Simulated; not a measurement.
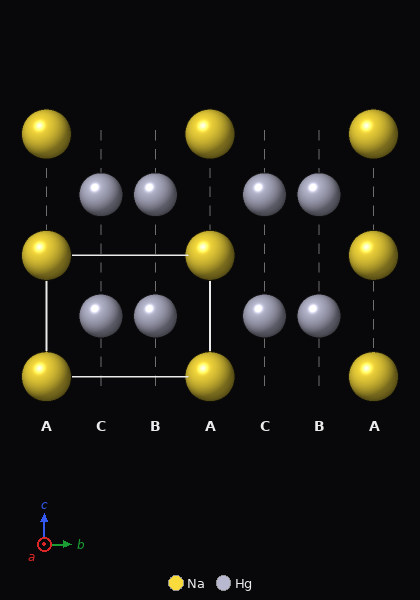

Projection along an edge of the hexagonal mesh, stacking direction c upwards. The dashed lines mark the three columns A (0, 0), B (1/3, 2/3) and C (2/3, 1/3). The sequence starts with the first layer at or above the cell's origin.

NaHg2 (space group P6/mmm, No. 191): a calculation's input that goes back to an entry of the Crystallography Open Database (an earlier step may have relaxed or displaced it).

Give the sequence of layers in one repeat, with element and column.

Na(A) – Hg(B)+Hg(C) (two layers in 3.23 Å).

Heights of the layers:

```tsv
layer	atoms (column)	height (Å)	to next (Å)
1	Na(A)	0.00	1.62
2	Hg(B)+Hg(C)	1.62	1.62
```

Run time: the calculation behind this (3 atoms in its input) needed 82 s of wall time on one thread (processor not recorded). The program was a development build.
